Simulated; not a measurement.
**Ga$_{7}$NiP$_{8}$ (cell charge +1, with a compensating background) (cell with a defect): density, localisation and related maps**

```cif
data_structure
_symmetry_space_group_name_H-M 'P 1'
_symmetry_Int_Tables_number 1
_cell_length_a 6.3938
_cell_length_b 7.7622
_cell_length_c 7.7622
_cell_angle_alpha 120.000
_cell_angle_beta 90.000
_cell_angle_gamma 90.000
_cell_volume 333.63
loop_
_atom_site_label
_atom_site_type_symbol
_atom_site_fract_x
_atom_site_fract_y
_atom_site_fract_z
_atom_site_occupancy
Ni1 Ni 0.51607 0.33333 0.16667 1
Ga1 Ga 0.49574 0.83232 0.16465 1
Ga2 Ga 0.49574 0.33535 0.66768 1
Ga3 Ga 0.49574 0.83232 0.66768 1
Ga4 Ga 0.00245 0.16849 0.33151 1
Ga5 Ga 0.00245 0.66303 0.33151 1
Ga6 Ga 0.00245 0.16849 0.83697 1
Ga7 Ga 0.99602 0.66667 0.83333 1
P1 P 0.16203 0.33333 0.16667 1
P2 P 0.12086 0.83260 0.16519 1
P3 P 0.12086 0.33481 0.66740 1
P4 P 0.12086 0.83260 0.66740 1
P5 P 0.61819 0.17414 0.32586 1
P6 P 0.61819 0.65171 0.32586 1
P7 P 0.61819 0.17414 0.84829 1
P8 P 0.62217 0.66667 0.83333 1
```

The program warned that a starting moment wasn't kept; spin-polarised.

Method: DFT PBE, scalar-relativistic, plane waves, PAW.

The density is the valence pseudo-density of a PAW calculation; it isn't the true density close to the nuclei.

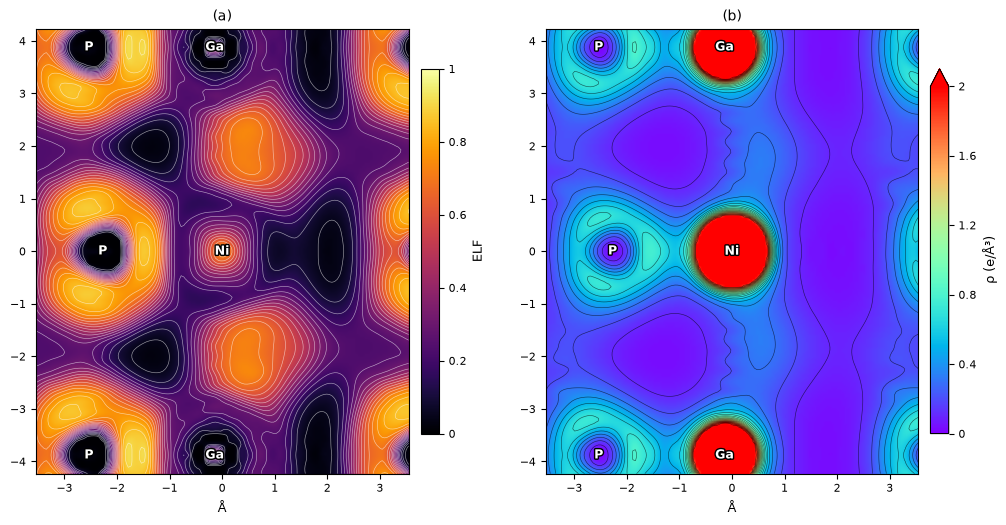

Figure 1. (a) ELF; (b) valence pseudo-density on the (010) plane of the calculation cell.

**What do the fields say about this system?**

- The plane passes through Ni, Ga and P nuclei.
- Ni–P (2.26 Å): ρ at the midpoint is about 0.57 e/Å³; the ELF peaks at about 0.85 in the valence shell of P, 0.8 Å from its nucleus, and is about 0.60 at the midpoint.
- Ga–P (2.40 Å): ρ is about 0.48 e/Å³ halfway; the ELF peaks at about 0.90 in the valence shell of P, 0.7 Å from its nucleus, and is about 0.75 at the midpoint.
- Between the atoms the lowest density in this plane is 0.03 e/Å³.
- The features right at Ni lie inside the PAW spheres, where the map follows smoothed inner orbitals and isn't to be read closely.

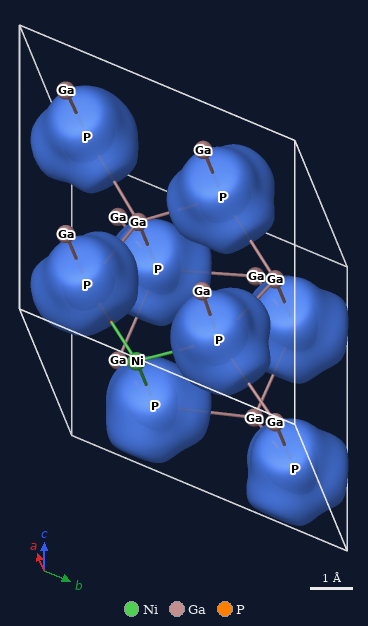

Figure 2. Isosurface of the ELF at 0.65 (blue), seen at an oblique angle. Only the valence region is drawn (cores and ρ < 0.01 e/Å³ removed). Sticks mark near contacts.

**Describe the localisation domains.**

The ELF exceeds this value in eight regions on P in which the atom's valence shell and bonds are merged, counted in one cell of 16 atoms. Regions shared between cells count once.


Ni–P (2.24 Å): the ELF peaks at about 0.85 in the valence shell of P, 0.8 Å from its nucleus, and is about 0.55 at the midpoint. Ga–P (2.37 Å): the ELF peaks at about 0.90 in the valence shell of P, 0.8 Å from its nucleus, and is about 0.75 at the midpoint.

**Does the calculation make it a metal, or give it a gap?**

It has no gap at the Fermi level in this calculation.

Cost: the PBE relaxation behind this (16 atoms in its input) needed 1.9 min of wall time on 4 threads of Arm Neoverse V1, with a peak memory of 1.2 GiB. Launch command: `dft run input.yaml --threads 4 --pin off --max-ram 8192MiB --backend cpu --events-out ev --progress --plain --runs-dir out`. The host was shared, so the time is rough. The program was a development build.
